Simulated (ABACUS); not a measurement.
# TbAu (Pm-3m) in ABACUS: a series of runs

The runs below take TbAu through single point, with PBE.

Program: ABACUS 3.10.1. These are calculated values, not measurements. Logs are shortened: lines on timing, memory, paths and dates and some standing lists are left out, and cuts for length are marked.

## Step 1: The crystal as given

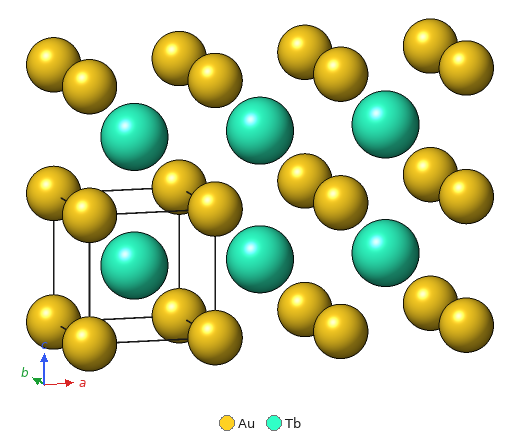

The structure, seen slightly off an axis (gold amber, terbium teal).

## Step 2: Single point, PBE, collinear spin, ferromagnetic start

INPUT reads:

```
INPUT_PARAMETERS
suffix              TbAu
calculation         scf
basis_type          pw
pseudo_dir          ./
symmetry            1
dft_functional      pbe
ecutwfc             76
pseudo_rcut         10
nspin               2
nbands              19
ks_solver           dav
smearing_method     fd
smearing_sigma      0.00367493
scf_thr             1e-08
scf_nmax            100
mixing_type         broyden
mixing_beta         0.4
cal_force           1
cal_stress          1
kpar                4
```

STRU reads:

```
ATOMIC_SPECIES
Au 196.9666 Au.upf
Tb 158.9254 Tb.upf

LATTICE_CONSTANT
1.8897261246

LATTICE_VECTORS
3.5760000000 0.0000000000 0.0000000000
0.0000000000 3.5760000000 0.0000000000
0.0000000000 0.0000000000 3.5760000000

ATOMIC_POSITIONS
Direct

Au
0.0
1
0.0000000000 0.0000000000 0.0000000000 1 1 1 mag 0

Tb
0.0
1
0.5000000000 0.5000000000 0.5000000000 1 1 1 mag 0
```

KPT reads:

```
K_POINTS
0
Gamma
8 8 8 0 0 0
```

Potentials or basis: PseudoDojo NC SR 0.4.1 PBE standard, lanthanides 3+ (f in core), plane waves.

Started as:

```
OMP_NUM_THREADS=1 mpirun -np 4 abacus > log
```

running log:

```text
ABACUS v3.10.1

               Atomic-orbital Based Ab-initio Computation at UStc

 ------------------------------------------------------------------------------------

 READING GENERAL INFORMATION
                           global_out_dir = OUT.TbAu/
                           global_in_card = INPUT
                               pseudo_dir = ./
                              orbital_dir =
                                    DSIZE = 4
                                    GSIZE = 1

 READING UNITCELL INFORMATION
                                    ntype = 2
                  lattice constant (Bohr) = 1.88973
              lattice constant (Angstrom) = 1

 READING ATOM TYPE 1
                               atom label = Au
                      L=0, number of zeta = 1
                      L=1, number of zeta = 1
                      L=2, number of zeta = 1
             number of atom for this type = 1
               magnetization of element 1 = 0

 READING ATOM TYPE 2
                               atom label = Tb
                      L=0, number of zeta = 1
                      L=1, number of zeta = 1
                      L=2, number of zeta = 1
             number of atom for this type = 1
               magnetization of element 2 = 0
          Autoset magnetism for this atom = 1
          Autoset magnetism for this atom = 1

                        TOTAL ATOM NUMBER = 2
DIRECT COORDINATES
    atom                   x                   y                   z     mag                  vx                  vy                  vz
taud_Au1            0.0000000000        0.0000000000        0.0000000000  1.0000        0.0000000000        0.0000000000        0.0000000000
taud_Tb1            0.5000000000        0.5000000000        0.5000000000  1.0000        0.0000000000        0.0000000000        0.0000000000

                          Volume (Bohr^3) = 308.595
                             Volume (A^3) = 45.729

 Lattice vectors: (Cartesian coordinate: in unit of a_0)
               +3.576                  +0                  +0
                   +0              +3.576                  +0
                   +0                  +0              +3.576
 Reciprocal vectors: (Cartesian coordinate: in unit of 2 pi/a_0)
            +0.279642                  -0                  +0
                   -0           +0.279642                  -0
                   +0                  -0           +0.279642
 The esolver type has been set to : ksdft_pw

                PAO radial cut off (Bohr) = 10

 Read in pseudopotential file is Au.upf
                     pseudopotential type = NC
          exchange-correlation functional = PBE
                 nonlocal core correction = 1
                        valence electrons = 19
                                     lmax = 3
                           number of zeta = 4
                     number of projectors = 7
                           L of projector = 0
                           L of projector = 0
                           L of projector = 1
                           L of projector = 1
                           L of projector = 2
                           L of projector = 2
                           L of projector = 3
                PAO radial cut off (Bohr) = 10

 Read in pseudopotential file is Tb.upf
                     pseudopotential type = NC
          exchange-correlation functional = PBE
                 nonlocal core correction = 1
                        valence electrons = 11
                                     lmax = 3
                           number of zeta = 4
                     number of projectors = 7
                           L of projector = 0
                           L of projector = 0
                           L of projector = 1
                           L of projector = 1
                           L of projector = 2
                           L of projector = 2
                           L of projector = 3
     initial pseudo atomic orbital number = 20
 The readin total magnetization is 2

 SETUP THE ELECTRONS NUMBER
            electron number of element Au = 19
      total electron number of element Au = 19
            electron number of element Tb = 11
      total electron number of element Tb = 11
            AUTOSET number of electrons:  = 30
                           occupied bands = 15
                                   NBANDS = 19
                                   NLOCAL = 18

%%%%%%%%%%%%%%%%%%%%%%%%%%%%%%%%%%%%%%%%%%%%%%%%%%%%%%%%%%%%%%%%%%%%%%%%%%%%%%%%%%%%%%%%%%%%%%%%%%%%%%%%%%
 Warning: the number of valence electrons in pseudopotential > 11 for Au: [Xe] 4f14 5d10 6s1
 Pseudopotentials with additional electrons can yield (more) accurate outcomes, but may be less efficient.
 If you're confident that your chosen pseudopotential is appropriate, you can safely ignore this warning.
%%%%%%%%%%%%%%%%%%%%%%%%%%%%%%%%%%%%%%%%%%%%%%%%%%%%%%%%%%%%%%%%%%%%%%%%%%%%%%%%%%%%%%%%%%%%%%%%%%%%%%%%%%

[... 67 lines left out ...]
                                    ibrav = 1
                       right hand lattice = 1
(for k-lattice: )
                             BRAVAIS TYPE = 1
                     BRAVAIS LATTICE NAME = 01. Cubic P (simple)
                                    ibrav = 1
                       right hand lattice = 1
                        ROTATION MATRICES = 48
                               nkstot_ibz = 35
K-POINTS REDUCTION ACCORDING TO SYMMETRY
     IBZ    DIRECT_X    DIRECT_Y    DIRECT_Z  WEIGHT  ibz2bz
       1  0.00000000  0.00000000  0.00000000  0.0020       0
       2  0.12500000  0.00000000  0.00000000  0.0117       1
       3  0.25000000  0.00000000  0.00000000  0.0117       2
       4  0.37500000  0.00000000  0.00000000  0.0117       3
       5  0.50000000  0.00000000  0.00000000  0.0059       4
       6  0.12500000  0.12500000  0.00000000  0.0234       9
[... 22 lines left out ...]
      29  0.37500000  0.37500000  0.25000000  0.0469     155
      30  0.50000000  0.37500000  0.25000000  0.0469     156
[... 5 further k points ...]

                               nkstot now = 35
[... K-POINTS DIRECT COORDINATES: 35 rows ...]

           k-point number in this process = 9
       minimum distributed K point number = 8
[... stars of the k points ...]
                             nks(nspin=2) = 18
                          nkstot(nspin=2) = 70

[... K-POINTS CARTESIAN COORDINATES: 18 rows ...]

[... K-POINTS DIRECT COORDINATES: 18 rows ...]

 SETUP PLANE WAVES FOR WAVE FUNCTIONS
     energy cutoff for wavefunc (unit:Ry) = 76
              fft grid for wave functions = [ 40, 40, 40 ]
                    number of plane waves = 3959
                         number of sticks = 301

 PARALLEL PW FOR WAVE FUNCTIONS
     PROC   COLUMNS(POT)             PW
        1            301           3959
 --------------- sum -------------------
        1            301           3959

 SETUP NONLOCAL PSEUDOPOTENTIALS IN PLANE WAVE BASIS
 Au non-local projectors:
 projector 1 L=0
 projector 2 L=0
 projector 3 L=1
 projector 4 L=1
 projector 5 L=2
 projector 6 L=2
 projector 7 L=3
 Tb non-local projectors:
 projector 1 L=0
 projector 2 L=0
 projector 3 L=1
 projector 4 L=1
 projector 5 L=2
 projector 6 L=2
 projector 7 L=3
      TOTAL NUMBER OF NONLOCAL PROJECTORS = 50

 Init Non-Local PseudoPotential table :
 Init Non-Local-Pseudopotential done.

                                     npwx = 3483

 Make real space PAO into reciprocal space.
       max mesh points in Pseudopotential = 1001
     dq(describe PAO in reciprocal space) = 0.01
                                    max q = 1050

 number of pseudo atomic orbitals for Au is 4
WARNING: norm of atomic wavefunction # 4 of atomic type Au is 0.999951, renormalized

 number of pseudo atomic orbitals for Tb is 4
WARNING: norm of atomic wavefunction # 3 of atomic type Tb is 0.999439, renormalized
WARNING: norm of atomic wavefunction # 4 of atomic type Tb is 0.999197, renormalized

 -------------------------------------------
 SELF-CONSISTENT
 -------------------------------------------
                                 init_chg = atomic

 PW ALGORITHM --------------- ION=   1  ELEC=   1--------------------------------
 Notice: Threshold on eigenvalues was too large.
 hsover_error=0.3 > DRHO=0.282618
 Origin diag ethr = 0.01
 New diag ethr = 0.000942061
          total magnetism (Bohr mag/cell) = 0.191583
       absolute magnetism (Bohr mag/cell) = 0.195165
                        nelec for spin up = 15.0958
                      nelec for spin down = 14.9042

 Density error is 0.287889645138
                          Error Threshold = 0.000942061215232
----------------------------------------------------------
     Energy           Rydberg                 eV
----------------------------------------------------------
 E_KohnSham     -381.7488710352      -5193.9598511452
 E_Harris       -389.4040013730      -5298.1132426722
 E_Fermi        1.1559250611         15.7271672921
----------------------------------------------------------
[... 135 lines left out ...]
 Density error is 4.70777432196e-09
                          Error Threshold = 9.36932669182e-10
----------------------------------------------------------
     Energy           Rydberg                 eV
----------------------------------------------------------
 E_KohnSham     -381.8248408804      -5194.9934739164
 E_KS(sigma->0) -381.8244335092      -5194.9879313468
 E_Harris       -381.8243301838      -5194.9865255327
 E_band         -28.2201838837       -383.9552994262
 E_one_elec     -136.0258411874      -1850.7265153914
 E_Hartree      79.8600526760        1086.5517589732
 E_xc           -73.6795254747       -1002.4613723917
 E_Ewald        -251.9787121519      -3428.3462599672
 E_entropy(-TS) -0.0008147424        -0.0110851393
 E_descf        0.0000000000         0.0000000000
 E_exx          0.0000000000         0.0000000000
 E_Fermi        1.1454579075         15.5847543609
----------------------------------------------------------

 charge density convergence is achieved
 final etot is -5194.9934739 eV
 EFERMI = 15.584754361 eV

 STATE ENERGY(eV) AND OCCUPATIONS    NSPIN == 2
SPIN UP :
 1/9 kpoint (Cartesian) = 0.0000 0.0000 0.0000 (3407 pws)
       1       -90.8283     0.00195312
       2       -42.1430     0.00195312
       3       -42.1430     0.00195312
       4       -42.1430     0.00195312
       5       -30.7937     0.00195312
       6       -7.35991     0.00195312
[... 104 lines left out ...]
       6       -7.42608      0.0234375
[... 11 lines left out ...]
      18        18.7131    1.57447e-29
      19        20.1172    1.00425e-41

[... levels at 12 further k points ...]

------------------------------------------------------------------------------------------
 TOTAL-FORCE (eV/Angstrom)
------------------------------------------------------------------------------------------
                       Au1         0.0000000000         0.0000000000         0.0000000000
                       Tb1         0.0000000000         0.0000000000         0.0000000000
------------------------------------------------------------------------------------------

----------------------------------------------------------------
 TOTAL-STRESS (KBAR)
----------------------------------------------------------------
        25.5150587925        -0.0000000000        -0.0000000000
         0.0000000000        25.5150587925         0.0000000000
        -0.0000000000         0.0000000000        25.5150587925
----------------------------------------------------------------
 TOTAL-PRESSURE: 25.515059 KBAR

 --------------------------------------------
 !FINAL_ETOT_IS -5194.9934739164427810 eV
 --------------------------------------------
```

Run time: 19 s. Hardware: 4 MPI ranks of Intel Xeon Platinum 8488C (Sapphire Rapids), shared host; peak memory 0.48 GiB.

Results:

| Property | Result |
| --- | --- |
| Free energy | -5194.9935 eV |
| Band gap on the k mesh | none (metal or under the smearing width) |
| Net moment | 0.00 μB per cell |
| Absolute moment | 0.00 μB per cell |

Caveat: the magnetic or orbital state may not be the lowest; all typed moments are zero, and the program then starts from 1 μB on every atom; the 4f electrons are frozen in the core as for a trivalent ion, so they carry no moment and show no levels. The state reached can hang on the start; a lower one may exist.

## Step 3: Single point, PBE, collinear spin, ferromagnetic start (atoms moved at random, drawn with an rms of 0.05 Å)

INPUT, as its differences from that of step 2:

```diff
@@ -20,2 +20,4 @@
 cal_stress          1
-kpar                4
+out_chg             1
+out_pot             2
+out_elf             1
```

STRU, as its differences from that of step 2:

```diff
@@ -18,3 +18,3 @@
 1
-0.0000000000 0.0000000000 0.0000000000 1 1 1 mag 0
+0.0027970000 0.0034520000 -0.0050920000 1 1 1 mag 0
 
@@ -23,2 +23,2 @@
 1
-0.5000000000 0.5000000000 0.5000000000 1 1 1 mag 0
+0.4982230000 0.5030830000 0.4995190000 1 1 1 mag 0
```

KPT is that of step 2.

Potentials or basis: PseudoDojo NC SR 0.4.1 PBE standard, lanthanides 3+ (f in core), plane waves.

Started as:

```
OMP_NUM_THREADS=1 mpirun -np 4 abacus > log
```

Run time: 2.3 min. Hardware: 4 MPI ranks of Intel Xeon Platinum 8488C (Sapphire Rapids), shared host; peak memory 0.84 GiB.

Results (log left out):

* Free energy: -5194.9928 eV
* Largest force: 0.061 eV/Å
* Band gap on the k mesh: none (metal or under the smearing width)
* Net moment: 0.00 μB per cell
* Absolute moment: 0.00 μB per cell

Forces on the atoms (eV/Å):
```
Au  -0.043 -0.003  0.043
Tb   0.043  0.003 -0.043
```

The maps below are laid out on the conventional cell.

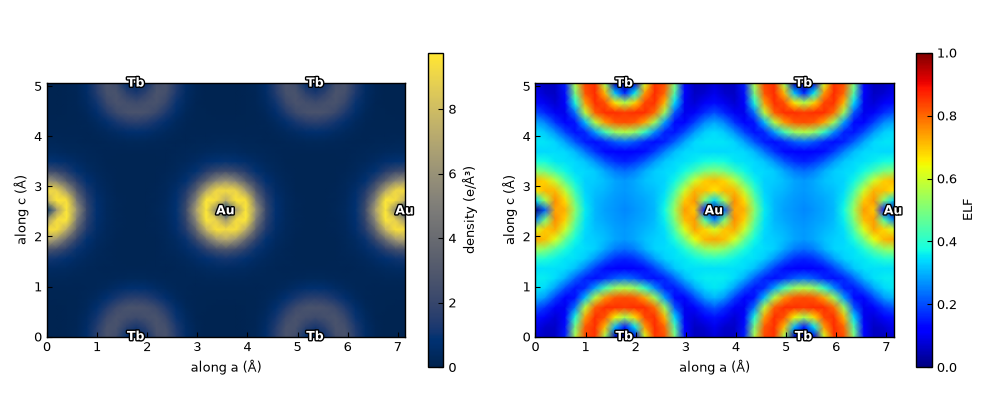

Density (left) and ELF (right) in the ac plane at y = 0.499 (fractional), which holds Au and Tb. Only atoms in the plane are labelled. Both are smooth PAW fields of the valence electrons: close to the nuclei they are not physical.

Caveat: the magnetic or orbital state may not be the lowest; all typed moments are zero, and the program then starts from 1 μB on every atom; there are fewer bands than atomic start orbitals, so a level may be missed at k points of high symmetry; the 4f electrons are frozen in the core as for a trivalent ion, so they carry no moment and show no levels.
